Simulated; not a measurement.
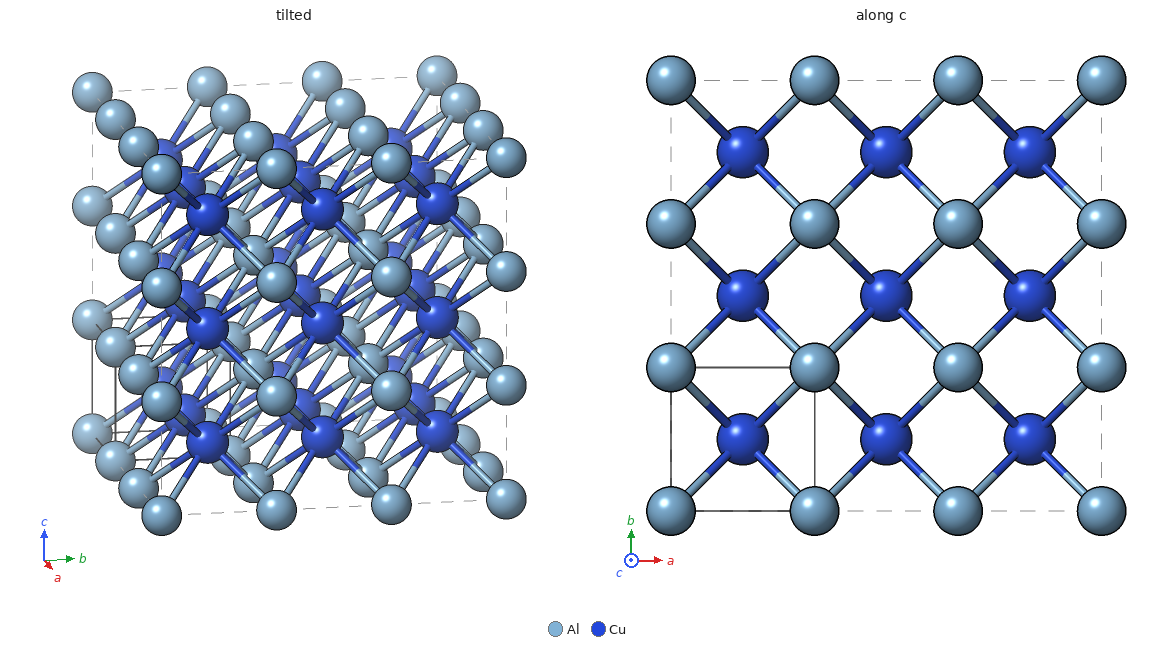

Drawn in the ball-and-stick manner and seen slightly off an axis and along the c axis. The conventional unit cell (solid box) is repeated to 3×3×3 cells.

AlCu, space group Pm-3m (No. 221), a = 3.08 Å, b = 3.08 Å, c = 3.08 Å, α = 90.00°, β = 90.00°, γ = 90.00°.

Calculation details: DFT r2SCAN, scalar-relativistic, plane waves, PAW; E_cut = 500 eV, 20×20×20 k-mesh, Gaussian smearing of 0.15 eV, no spin polarisation.

Does it come out as a metal, or with a gap?

No gap: in this calculation bands cross the Fermi level.

Give the pressure and its sign.

The computed pressure is -11.8 GPa (stretched: it would shrink).

The cell started as a structure listed in the Materials Project. The cell was then strained or its atoms displaced on purpose. It went into a calculation with the program.

At this level of theory the run's own cell isn't at rest (stretched, at -12 GPa), so its distances can differ from those at equilibrium, the more so the softer the solid.

Cost: the r2SCAN single point behind this (2 atoms in its input) took 8.3 s of wall time on 2 threads of Arm Neoverse V1, with a peak memory of 0.47 GiB. The host was shared, so the time is rough. The program was a development build.
